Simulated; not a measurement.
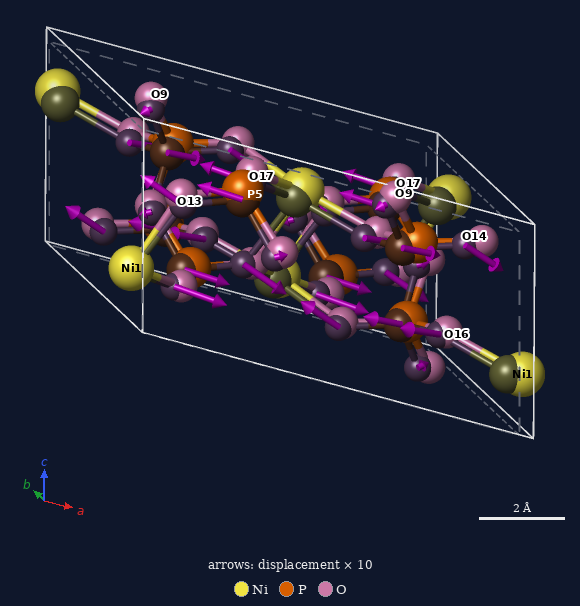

A symmetric starting cell of NiP$_{2}$O$_{6}$ (made from another compound by putting Ni in place of Zn), drawn pale, and a changed version of it, drawn solid. The purple arrows show how the atoms are displaced (without the part that the change of the cell carries along), magnified 10 times. Besides, the cell is strained by +5.6 % roughly along [1 0 3], +4.5 % along b, +3.6 % along a (volume +14.3 %). The picture is a ball-and-stick view of the conventional cell (2 times the calculation's cell), seen slightly off an axis. Lengths and directions refer to the drawn axes.

Theory: DFT PBE, scalar-relativistic, plane waves, PAW. Settings: plane-wave cutoff 420 eV; k-point mesh 4 × 4 × 6; occupations gaussian; smearing width 0.02 eV; collinear spin.

How are the atoms displaced, and what does the calculation give?

Atoms are displaced by up to 0.14 Å (root mean square over those that move 0.10 Å) relative to the cell. No relaxation follows. The starting cell wasn't computed here and needn't be at equilibrium, so the pressure needn't be due to the change alone. Near-neighbour distances before and after: O–P 1.594 → 1.724 to 1.764 Å, Ni–O 2.007 → 2.147 Å, Ni–O 2.057 → 2.171 Å, O–P 1.480 → 1.567 Å. The space group stays C2/c (No. 15). The pressure is −18.8 GPa (not all of it need come from the change, since the unchanged cell can be under pressure at this level too). The principal stresses (compression positive) are −16.6 GPa roughly along c, −17.7 GPa along a, −22.1 GPa along b. The largest forces, 2.4 eV/Å, act on 8 O atoms of the calculation's cell. The forces point partly back along the displacements (cosine −0.59).

Cost: the PBE single point behind this (18 atoms in its input) took 49 s (wall time) on 4 threads of Intel Xeon Platinum 8259CL (Skylake/Cascade Lake), with a peak memory of 1.4 GiB. Launch command: `dft run input.yaml --threads 4 --pin off --max-ram 7168MiB --backend cpu --events-out ev --progress --plain --runs-dir out`. The host was shared, so the time is rough. The program was a development build.
